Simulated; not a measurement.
## Geometry relaxation of Ti8H2O17 (part 3 of 3)

The same run, continued: Ti8H2O17 (slab, 27 atoms in the cell); DFT PBE+D3(BJ), scalar-relativistic, plane waves, PAW, no spin polarisation; cutoff 420 eV, 2×3×1 k-mesh, Gaussian smearing of 0.05 eV. The structure derives from an entry of the Crystallography Open Database. The input holds or restrains some coordinates. It belongs to a series of runs on one base structure; here: 1 H2O a cell, tilted, over a hollow Ti-O-O site.

**Trajectory as extended XYZ, continued**
```
27
Lattice="7.5747 0.0000 0.0000 -1.8937 5.1467 0.0000 0.0000 0.0000 25.2244" Properties=species:S:1:pos:R:3:forces:R:3 step=6 energy=-29709.61352
O     0.0000    3.2456    8.0000    0.0002  -1.5317   1.1106
O     3.7874    3.2456    8.0000    0.0050  -1.6017   1.0657
Ti    0.0000    1.3935    8.7329    0.0107   4.0140   2.0333
Ti    3.7874    1.3935    8.7329    0.0007   4.0802   2.0482
O     1.8937    1.0207    8.8804   -0.0153   0.1988  -1.0979
O     5.6811    1.0207    8.8804    0.0164   0.2178  -1.0987
O     1.8937    4.6881    9.4658   -0.0121   0.3115   0.0898
O     5.6811    4.6881    9.4658    0.0701   0.3357   0.0260
Ti    0.0000    4.3153    9.6133   -0.0202  -2.1415  -1.9314
Ti    3.7874    4.3153    9.6133   -0.0067  -2.2728  -2.5085
O     0.0000    2.4632   10.3462    0.0357  -0.6680   0.1720
O     3.7874    2.4632   10.3462    0.0795  -0.7593   0.1360
O     0.0044    4.6774   11.5753   -0.0291  -0.0335  -0.0234
O     3.8234    4.6541   11.5241    0.0543   0.0296   0.0303
Ti    0.0372    2.7855   12.3940    0.0422   0.1335  -0.0768
Ti    3.8179    2.7663   12.4062   -0.0237  -0.0249  -0.0858
O     1.9224    2.3914   12.4001    0.0539  -0.0085  -0.0664
O     5.7207    2.4175   12.4347   -0.0315  -0.0231   0.0492
O     3.8486    0.9432   13.1967    0.0117   0.0576   0.0400
O     0.0253    0.9604   13.2490   -0.0565  -0.0416  -0.0349
Ti    1.9315    0.4393   13.1492    0.0091  -0.0591   0.1493
Ti    5.7260    0.4269   13.0409    0.0331  -0.0133   0.0019
O     0.1206    3.9236   13.9229    0.0251   0.0545  -0.0370
O     3.7987    3.9481   13.8801   -0.0034   0.0139   0.0168
O     1.9501    1.8651   15.1234    0.2395   0.5574   1.1446
H     1.6651    2.7642   14.8252   -0.0475  -0.3767   0.0267
H     2.4479    2.0471   15.9678   -0.4419  -0.4482  -1.1797
27
Lattice="7.5747 0.0000 0.0000 -1.8937 5.1467 0.0000 0.0000 0.0000 25.2244" Properties=species:S:1:pos:R:3:forces:R:3 step=8 energy=-29709.76878
O     0.0000    3.2456    8.0000   -0.0020  -1.5680   1.1105
O     3.7874    3.2456    8.0000    0.0037  -1.5909   1.0625
Ti    0.0000    1.3935    8.7329    0.0044   3.9506   1.9582
Ti    3.7874    1.3935    8.7329    0.0016   4.1090   2.0872
O     1.8937    1.0207    8.8804   -0.0516   0.1947  -1.0943
O     5.6811    1.0207    8.8804    0.0523   0.2290  -1.0979
O     1.8937    4.6881    9.4658   -0.0336   0.3088   0.0781
O     5.6811    4.6881    9.4658    0.0620   0.3501   0.0215
Ti    0.0000    4.3153    9.6133   -0.0065  -2.0085  -1.8526
Ti    3.7874    4.3153    9.6133   -0.0071  -2.3114  -2.4277
O     0.0000    2.4632   10.3462    0.0013  -0.7363   0.1055
O     3.7874    2.4632   10.3462    0.0651  -0.7777   0.0973
O    -0.0024    4.6622   11.5760   -0.0300  -0.0092   0.0228
O     3.8105    4.6503   11.5285    0.0002   0.0188   0.0527
Ti    0.0245    2.7821   12.3611   -0.0060   0.0247  -0.0310
Ti    3.7939    2.7591   12.4153    0.0071  -0.0079  -0.1447
O     1.9081    2.3735   12.3908    0.0238  -0.0228  -0.0698
O     5.7030    2.4100   12.4420   -0.0049  -0.0313   0.0395
O     3.8263    0.9462   13.2287    0.0138   0.0443   0.0820
O     0.0009    0.9356   13.2246    0.0094   0.0101  -0.0242
Ti    1.9134    0.4204   13.1799   -0.0107  -0.1770  -0.0730
Ti    5.7081    0.4188   13.0487    0.0577   0.0060  -0.0677
O     0.1302    3.8955   13.9228   -0.0033   0.0121  -0.0112
O     3.7673    3.9363   13.8893   -0.0146  -0.0193   0.0208
O     1.7802    1.6570   15.0846    0.4362   0.3550   0.8959
H     1.4267    2.5382   14.8088   -0.0625  -0.1086   0.0961
H     2.4833    1.8581   15.7530   -0.5061  -0.2431  -0.8381
27
Lattice="7.5747 0.0000 0.0000 -1.8937 5.1467 0.0000 0.0000 0.0000 25.2244" Properties=species:S:1:pos:R:3:forces:R:3 step=10 energy=-29709.87682
O     0.0000    3.2456    8.0000   -0.0027  -1.5719   1.1142
O     3.7874    3.2456    8.0000    0.0008  -1.5910   1.0721
Ti    0.0000    1.3935    8.7329    0.0023   3.9530   1.9610
Ti    3.7874    1.3935    8.7329   -0.0006   4.0926   2.0715
O     1.8937    1.0207    8.8804   -0.0440   0.1949  -1.0869
O     5.6811    1.0207    8.8804    0.0443   0.2240  -1.0919
O     1.8937    4.6881    9.4658   -0.0428   0.3180   0.0774
O     5.6811    4.6881    9.4658    0.0369   0.3537   0.0314
Ti    0.0000    4.3153    9.6133   -0.0055  -2.0294  -1.8360
Ti    3.7874    4.3153    9.6133    0.0020  -2.2948  -2.4038
O     0.0000    2.4632   10.3462   -0.0351  -0.8173   0.0091
O     3.7874    2.4632   10.3462    0.0659  -0.8349   0.0232
O    -0.0125    4.6378   11.5761    0.0077   0.0099   0.0769
O     3.7953    4.6358   11.5316   -0.0168   0.0427   0.1129
Ti    0.0152    2.7496   12.3598   -0.0253  -0.0353  -0.0524
Ti    3.7759    2.7320   12.4076    0.0250  -0.1052  -0.0874
O     1.8981    2.3305   12.3662   -0.0011   0.0418  -0.0205
O     5.6894    2.3668   12.4369    0.0008  -0.0129   0.0034
O     3.8067    0.9357   13.2788    0.0518  -0.0376   0.0063
O    -0.0088    0.9125   13.2401   -0.0962  -0.0517  -0.0191
Ti    1.8951    0.3805   13.1849   -0.0274   0.1812   0.1347
Ti    5.6922    0.3883   13.0617    0.0266   0.1047  -0.0378
O     0.0948    3.8597   13.9223    0.0221  -0.0903  -0.0075
O     3.7538    3.8953   13.8873   -0.0211   0.0332   0.0321
O     1.7521    1.6406   15.1419    0.2836  -0.0156   0.1427
H     1.2088    2.4376   14.9287    0.1491  -0.0528   0.0464
H     2.6191    1.9799   15.4527   -0.3997  -0.0076  -0.2722
27
Lattice="7.5747 0.0000 0.0000 -1.8937 5.1467 0.0000 0.0000 0.0000 25.2244" Properties=species:S:1:pos:R:3:forces:R:3 step=12 energy=-29709.90919
O     0.0000    3.2456    8.0000   -0.0029  -1.5508   1.1237
O     3.7874    3.2456    8.0000   -0.0006  -1.5867   1.0763
Ti    0.0000    1.3935    8.7329    0.0018   3.9562   1.9731
Ti    3.7874    1.3935    8.7329   -0.0016   4.0813   2.0710
O     1.8937    1.0207    8.8804   -0.0426   0.1922  -1.0859
O     5.6811    1.0207    8.8804    0.0427   0.2217  -1.0923
O     1.8937    4.6881    9.4658   -0.0559   0.3208   0.0720
O     5.6811    4.6881    9.4658    0.0367   0.3517   0.0427
Ti    0.0000    4.3153    9.6133    0.0014  -2.0232  -1.6876
Ti    3.7874    4.3153    9.6133   -0.0005  -2.2754  -2.3109
O     0.0000    2.4632   10.3462   -0.0510  -0.8064  -0.0644
O     3.7874    2.4632   10.3462    0.0677  -0.8407  -0.0304
O    -0.0132    4.6393   11.5912   -0.0126  -0.0771  -0.1693
O     3.7858    4.6339   11.5372    0.0139  -0.0200  -0.0957
Ti    0.0088    2.7392   12.3568    0.0505   0.0759   0.0344
Ti    3.7711    2.7200   12.4002   -0.0332   0.0019  -0.0432
O     1.8935    2.3225   12.3560    0.0099  -0.0281   0.0035
O     5.6838    2.3565   12.4282    0.0076  -0.0082   0.0011
O     3.8066    0.9255   13.2816   -0.0277   0.0487  -0.0033
O    -0.0194    0.9004   13.2479    0.0308  -0.0008   0.0272
Ti    1.8887    0.3726   13.2039    0.0167  -0.0100   0.1067
Ti    5.6862    0.3856   13.0637   -0.0025  -0.0306   0.0564
O     0.0928    3.8351   13.9230   -0.0346   0.0516  -0.0293
O     3.7414    3.8848   13.8860   -0.0109  -0.0533   0.0149
O     1.8246    1.6483   15.1114   -0.0302  -0.0201  -0.0149
H     1.1744    2.3689   14.9291    0.1252  -0.0315   0.0630
H     2.6820    2.1101   15.1918   -0.0986   0.0620  -0.0377
27
Lattice="7.5747 0.0000 0.0000 -1.8937 5.1467 0.0000 0.0000 0.0000 25.2244" Properties=species:S:1:pos:R:3:forces:R:3 step=15 energy=-29709.92017
O     0.0000    3.2456    8.0000   -0.0012  -1.5564   1.1076
O     3.7874    3.2456    8.0000    0.0011  -1.6047   1.0868
Ti    0.0000    1.3935    8.7329    0.0094   3.9937   2.0126
Ti    3.7874    1.3935    8.7329   -0.0105   4.0258   2.0073
O     1.8937    1.0207    8.8804   -0.0030   0.2063  -1.0890
O     5.6811    1.0207    8.8804    0.0036   0.2133  -1.0881
O     1.8937    4.6881    9.4658   -0.0207   0.3331   0.0804
O     5.6811    4.6881    9.4658    0.0160   0.3485   0.0211
Ti    0.0000    4.3153    9.6133   -0.0245  -2.0674  -1.6601
Ti    3.7874    4.3153    9.6133    0.0203  -2.1955  -2.3350
O     0.0000    2.4632   10.3462   -0.0553  -0.8356  -0.0931
O     3.7874    2.4632   10.3462    0.0613  -0.8640  -0.0465
O    -0.0175    4.6323   11.5880   -0.0022  -0.0171  -0.0092
O     3.8000    4.6290   11.5353    0.0215   0.0102   0.0164
Ti    0.0085    2.7431   12.3653   -0.0068   0.0268  -0.0337
Ti    3.7721    2.7063   12.3803    0.0095  -0.0231   0.0095
O     1.8906    2.3147   12.3503   -0.0079  -0.0032   0.0006
O     5.6855    2.3409   12.4269    0.0090   0.0047  -0.0027
O     3.8060    0.9175   13.2677    0.0056   0.0113  -0.0067
O    -0.0184    0.8996   13.2756   -0.0221  -0.0246   0.0073
Ti    1.8883    0.3746   13.2085   -0.0109  -0.0142   0.0155
Ti    5.6894    0.3695   13.0723    0.0048   0.0072  -0.0074
O     0.0728    3.8389   13.9236   -0.0085   0.0255  -0.0018
O     3.7265    3.8619   13.8833   -0.0071  -0.0058   0.0046
O     1.8764    1.6655   15.1077    0.0104   0.0893  -0.0151
H     1.1240    2.2931   15.0152    0.0786  -0.0532   0.0059
H     2.6598    2.2546   15.0542   -0.0684  -0.0337   0.0091
27
Lattice="7.5747 0.0000 0.0000 -1.8937 5.1467 0.0000 0.0000 0.0000 25.2244" Properties=species:S:1:pos:R:3:forces:R:3 step=17 energy=-29709.92086
O     0.0000    3.2456    8.0000   -0.0012  -1.5582   1.1071
O     3.7874    3.2456    8.0000    0.0019  -1.6031   1.0875
Ti    0.0000    1.3935    8.7329    0.0091   3.9873   2.0072
Ti    3.7874    1.3935    8.7329   -0.0108   4.0297   2.0102
O     1.8937    1.0207    8.8804   -0.0032   0.2058  -1.0891
O     5.6811    1.0207    8.8804    0.0039   0.2136  -1.0877
O     1.8937    4.6881    9.4658   -0.0184   0.3317   0.0869
O     5.6811    4.6881    9.4658    0.0172   0.3499   0.0126
Ti    0.0000    4.3153    9.6133   -0.0291  -2.0582  -1.6673
Ti    3.7874    4.3153    9.6133    0.0236  -2.1977  -2.3189
O     0.0000    2.4632   10.3462   -0.0576  -0.8351  -0.0973
O     3.7874    2.4632   10.3462    0.0579  -0.8632  -0.0507
O    -0.0208    4.6328   11.5868    0.0041  -0.0171  -0.0101
O     3.8057    4.6290   11.5365    0.0125   0.0087   0.0058
Ti    0.0066    2.7454   12.3626    0.0084   0.0182  -0.0006
Ti    3.7722    2.7052   12.3809   -0.0073  -0.0136  -0.0035
O     1.8891    2.3152   12.3493   -0.0146   0.0030  -0.0007
O     5.6854    2.3410   12.4264    0.0064   0.0019  -0.0003
O     3.8055    0.9169   13.2630    0.0117   0.0041  -0.0035
O    -0.0203    0.8997   13.2787   -0.0004  -0.0098   0.0135
Ti    1.8865    0.3761   13.2080   -0.0132  -0.0022   0.0200
Ti    5.6892    0.3690   13.0735    0.0118  -0.0057  -0.0137
O     0.0691    3.8421   13.9221   -0.0007   0.0121  -0.0005
O     3.7221    3.8602   13.8845   -0.0002   0.0024  -0.0010
O     1.8912    1.6716   15.1071   -0.0301  -0.0163  -0.0039
H     1.1321    2.2884   15.0212    0.0014  -0.0019   0.0041
H     2.6643    2.2706   15.0468    0.0168   0.0134  -0.0061
```

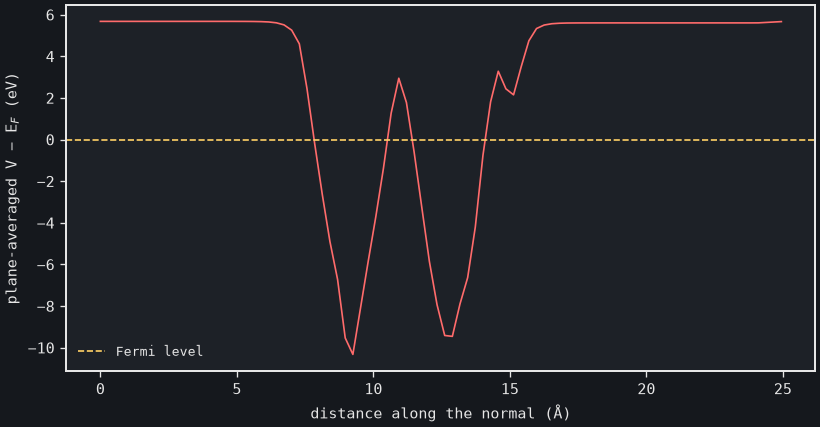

Plane average of the electrostatic potential energy of an electron across the cell, from the Fermi level. The vacuum level lies 5.61 eV above the Fermi level on the upper side and 5.68 eV on the lower.

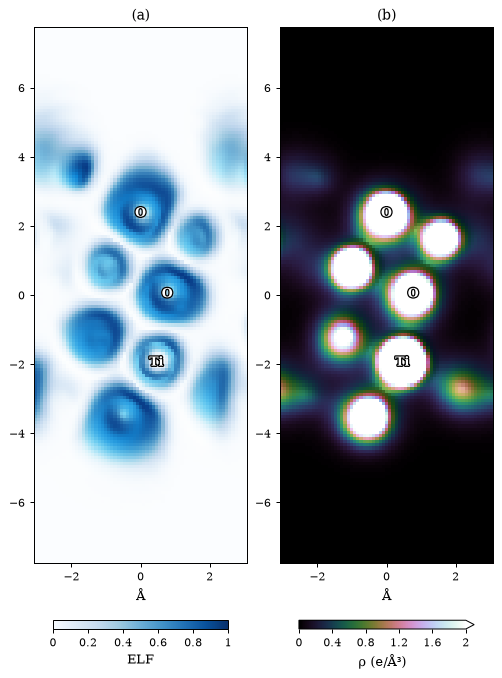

(a) electron localisation function; (b) valence charge density (pseudo) on the (100) plane of the calculation cell, a cut from vacuum to vacuum. The section cuts through Ti and O sites. Ti–O (2.00 Å): ρ at the midpoint is about 0.61 e/Å³; the ELF is about 0.20 at the midpoint. The density dies away to nearly zero in the vacuum. The strong features right at Ti lie inside the PAW spheres (semicore, d or f shells) and say nothing about bonding. In a PAW calculation such maps are meaningful between the atoms, not at the nuclei.

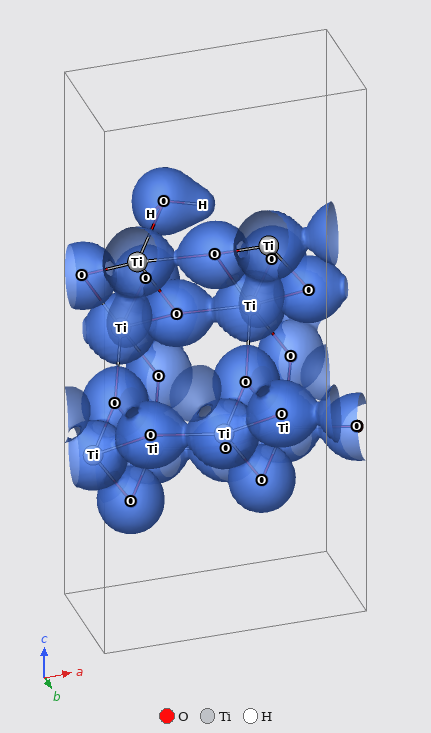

Isosurface of the valence electron density at 0.6 e/Å³ (blue), seen at an oblique angle. Sticks mark near contacts. At this value the density is joined into sheets; it holds about 80 % of the electrons treated as valence (semicore included). It is pinched off along the Ti–Ti (2.89 Å) contacts. On the grid the lowest density along these lines, outside the cores, is 2.1 e/Å³ (O–H, 0.98 Å), 1.1 e/Å³ (Ti–O, 1.77 Å), 0.29 e/Å³ (Ti–Ti, 2.89 Å) and 1 e/Å³ (Ti–O, 1.83 Å).

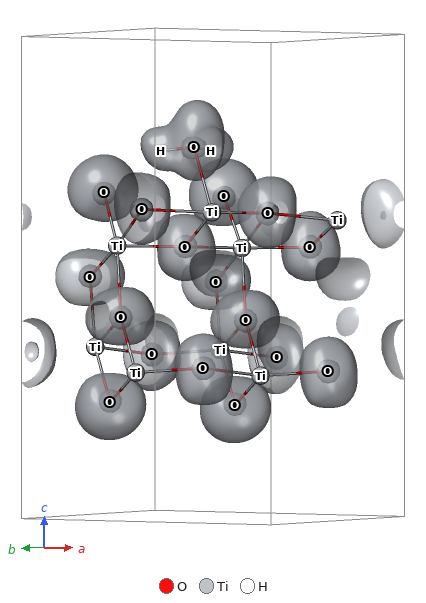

Isosurface of the electron localisation function at 0.65 (grey), seen at an oblique angle. Only the valence region is drawn (cores and ρ < 0.01 e/Å³ removed). Sticks mark near contacts. Counts are for one cell; the picture repeats the cell along the surface.  Values along some short contacts: O–H (0.98 Å): the ELF climbs to about 1 towards the hydrogen, as it does in any bond to H; a covalent bond by its length. Ti–O (1.77 Å): the ELF is about 0.30 at the midpoint.

**Key numbers**

```tsv
quantity	value
outcome	converged under the restraints of the input
electrons treated	200
free energy	−29709.9209 eV
vacuum level above the Fermi level, top face	5.61 eV
vacuum level above the Fermi level, bottom face	5.68 eV
Fermi energy	−1.523 eV
gap on the k-point mesh	2.09 eV
final volume	983.36 Å³
vacuum level above the Fermi level (upper face)	5.61 eV
largest force (length of the vector) at the end, held atoms and coordinates included	4.503 eV/Å
wall time	3.6 min (CPU time 26 min)
peak memory	2.3 GiB
```

Warnings of the run: the exchange-correlation potential is rough where the density is thin.

Hardware: 8 threads of Intel Xeon Platinum 8259CL (Skylake/Cascade Lake). The host was shared with other jobs. The program was a development build.
